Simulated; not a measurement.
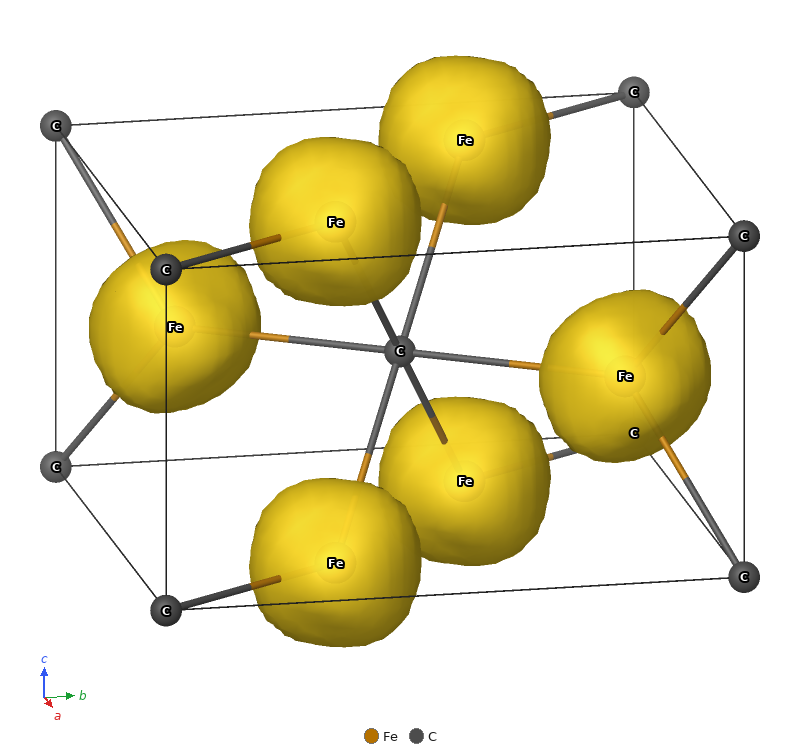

The picture shows: Fe2C. Isosurfaces of the spin density (up minus down) at +0.4 (yellow) and −0.4 e/Å³ (cyan), seen slightly off an axis. Sticks mark near contacts.

Space group Pnnm; spin-polarised.

The calculation used an electronic-structure code, DFT r2SCAN, scalar-relativistic, plane waves, PAW.

Core electrons are frozen (PAW), and the valence fields are smoothed inside the atomic spheres.

```
Fe C
1.0
     4.27100    0.00000    0.00000
     0.00000    4.72200    0.00000
     0.00000    0.00000    2.83500
Fe C
4 2
Direct
  0.25295 0.65875 0.00000
  0.74705 0.34125 0.00000
  0.24705 0.15875 0.50000
  0.75295 0.84125 0.50000
  0.00000 0.00000 0.00000
  0.50000 0.50000 0.50000
```

Where is the spin, and how is it ordered?

The largest spin moments sit on Fe: +1.9 μB (×4) in one cell of 6 atoms, with smaller moments on other sites: C (up to −0.17 μB): parallel moments (a ferromagnetic arrangement) in this solution. The cell of the calculation (6 atoms) carries 7.7 μB of net spin moment. Only one sign reaches the isovalue.

Cost: the r2SCAN single point behind this (6 atoms in its input) needed 40 s on 2 threads of AMD EPYC 9R45 (Zen 5), with a peak memory of 1.2 GiB. The command was `dft run input.yaml --threads 2 --pin off --max-ram 5120MiB --backend cpu --events-out ev --progress --plain --runs-dir out`. The host was shared with other jobs. The program was a development build.
